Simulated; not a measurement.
Ag: several calculations on one system

Part 1: Relaxation

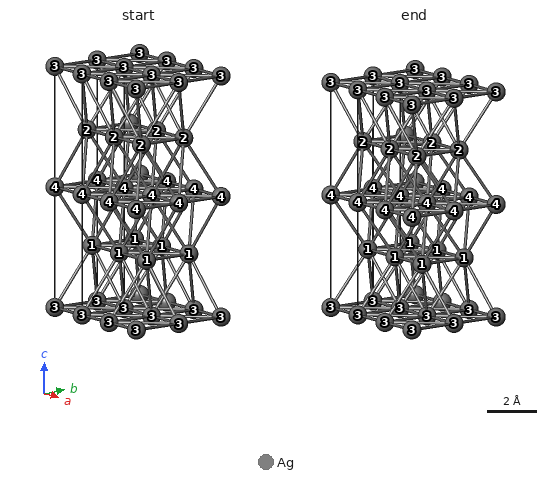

The structure of solid Ag (set up in P6_3/mmc) before (left) and after (right) a relaxation, at one scale.

Style: ball-and-stick. Shown: the cell of the calculation, repeated 3 × 2 × 1 with one cell outlined, slightly off an axis.

Level of theory: DFT PBEsol, scalar-relativistic, plane waves, PAW. Set-up: plane-wave cutoff 420 eV; k-point mesh 18 × 18 × 4; occupations gaussian; smearing width 0.1 eV; no spin polarisation; cell and atoms relaxed; force threshold 0.005 eV/Å; at most 80 steps.

Describe what moved and what it gained.

Answer. No atom moves by more than 0.005 Å relative to the cell. The drawn cell changes as follows: a = b 2.886 → 2.871 Å (−0.5 %), c 10.000 → 9.338 Å (−6.6 %); the volume changes by −7.6 %. Among the contacts that change: Ag1–Ag3 3.004 → 2.863 Å, Ag1–Ag1 2.886 → 2.871 Å. The space group stays P6_3/mmc (No. 194). After 4 accepted moves (5 points after the start) the energy has fallen by 46.4 meV per atom. All forces vanish by symmetry, so only the cell relaxes. Pressure: −6.92 GPa at the start and 0.01 GPa at the end. At 1 point the geometry stayed and the basis and grid were re-selected for the new cell (energy shift of 0.4 meV per atom at most each time). Cost: 46 s on 2 threads of Arm Neoverse V2, on a shared host, peak memory 0.53 GiB.

Part 2: Scan

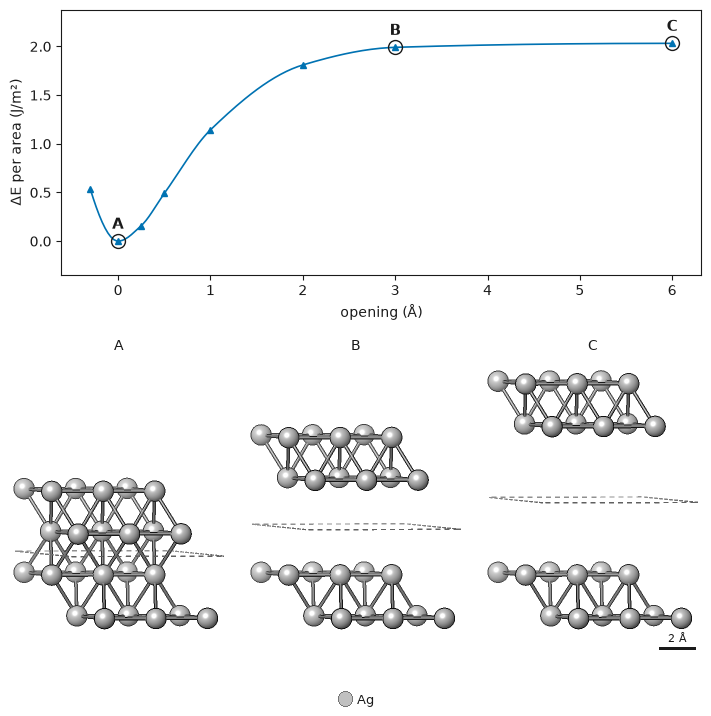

A scan of solid Ag (P6_3/mmc): the crystal is pulled apart rigidly along the normal of the (0 0 1) plane of the conventional cell, at a cut between a plane of Ag below and one of Ag above, 2.33 Å apart. One cut stands in each cell, which starts 18.7 Å high; nothing is relaxed, and the dashed outline marks the cut. The lettered frames are marked on the plot. A ball-and-stick model of the layers on both sides of the cut, seen from the side, nearly along the cut plane.

Computed with an electronic-structure code, DFT PBEsol, scalar-relativistic, plane waves, PAW. Settings: plane-wave cutoff 420 eV; k-point mesh 19 × 19 × 3; occupations gaussian; smearing width 0.15 eV; no spin polarisation. Energies (free energies at the smearing named) are counted from the relaxed crystal.

Describe the profile.

Answer. At the widest opening, 6.00 Å, the energy has risen by 2.032 J/m², where the curve has levelled off: this is the ideal work of separation, the sum of the two unrelaxed surface energies of a slab 18.7 Å thick. The steepest rise lies between 0.25 Å and 0.50 Å, with a mean traction of about 13 GPa. Pressing the cut together by 0.30 Å costs 0.531 J/m².

The computed points:

```tsv
opening (Å)	ΔE per area (J/m²)
−0.30	0.531
0.00	0.000
0.25	0.159
0.50	0.491
1.00	1.143
2.00	1.810
3.00	1.991
6.00	2.032
```

Part 3: Scan

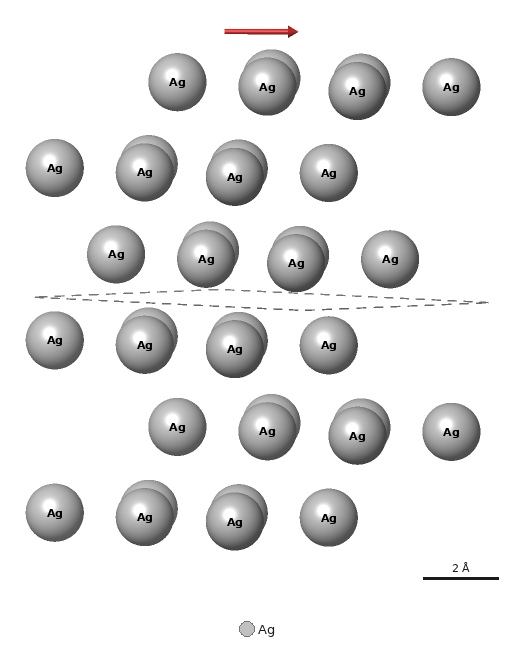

Energy scan for a crystal of Ag (P6_3/mmc), in which the crystal above a cut along the (0 0 1) plane of the conventional cell (between a plane of Ag below and one of Ag above, 2.33 Å apart) is slid rigidly by fractions of an in-plane lattice vector 4.97 Å long (a generalised stacking fault). One cut stands in each cell, which starts 18.7 Å high; nothing is relaxed, and the dashed outline marks the cut, the arrow on top the direction of slip. The picture shows the perfect crystal around the cut (dashed). The picture is a spheres-only view of the layers on both sides of the cut, seen from the side, nearly along the cut plane.

The calculation used an electronic-structure code, DFT PBEsol, scalar-relativistic, plane waves, PAW. (plane-wave cutoff 420 eV; k-point mesh 19 × 19 × 3; occupations gaussian; smearing width 0.15 eV; no spin polarisation). Energies (free energies at the smearing named) are counted from the relaxed crystal.

Input
```yaml
crystal:
  lattice:
    - [-2.870953172, 0.0, 0.0]
    - [-1.435476586, -2.48631838, 0.0]
    - [0.0, 0.0, 18.67611776]
  atoms:
    - { symbol: Ag, position: [0.3333333333, 0.3333333333, 0.125] }
    - { symbol: Ag, position: [0.3333333333, 0.3333333333, 0.625] }
    - { symbol: Ag, position: [0.6666666667, 0.6666666667, 0.375] }
    - { symbol: Ag, position: [0.6666666667, 0.6666666667, 0.875] }
    - { symbol: Ag, position: [1.0, 1.0, 0.5] }
    - { symbol: Ag, position: [1.0, 1.0, 0.0] }
    - { symbol: Ag, position: [0.0, 0.0, 0.25] }
    - { symbol: Ag, position: [0.0, 0.0, 0.75] }
basis:
  ecutwfc: 420
kpoints:
  mp_grid: { grid: [19, 19, 3] }
hamiltonian:
  xc: pbesol
scf:
  occupations: { method: gaussian, width: 0.15 }
output:
  forces: true
  stress: true
  eigenvalues: true
  write_density: true
  write_potential: true
  elf: true
  volumetric_format: npy
```

Launched with:
```bash
dft run input.yaml --threads 2 --pin off --max-ram 5120MiB --backend cpu --events-out ev --progress --plain --runs-dir out
```

Q: Give the energy at each point (the slip: 0.000, 0.167, 0.333, 0.500, 1.000).

A:
```tsv
slip (fraction of the lattice vector)	γ (mJ/m²)
0.000	0
0.167	137
0.333	8
0.500	640
1.000	0
```

Points that are alike by symmetry were computed once.

The curve starts and ends at zero, since a full lattice vector restores the crystal. Its highest computed point is 640 mJ/m² at slip 0.50. The points are too sparse to place its extrema closely. Relaxation across the fault would lower the values.

The computed profile (hollow markers are points alike by symmetry):

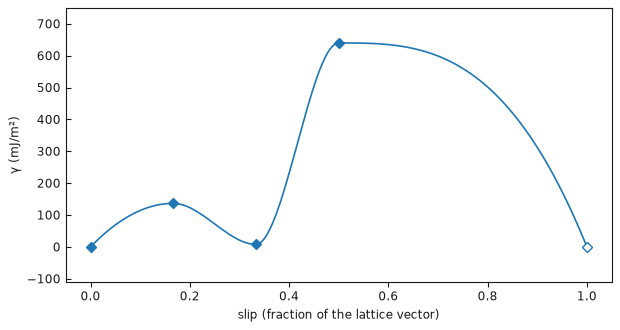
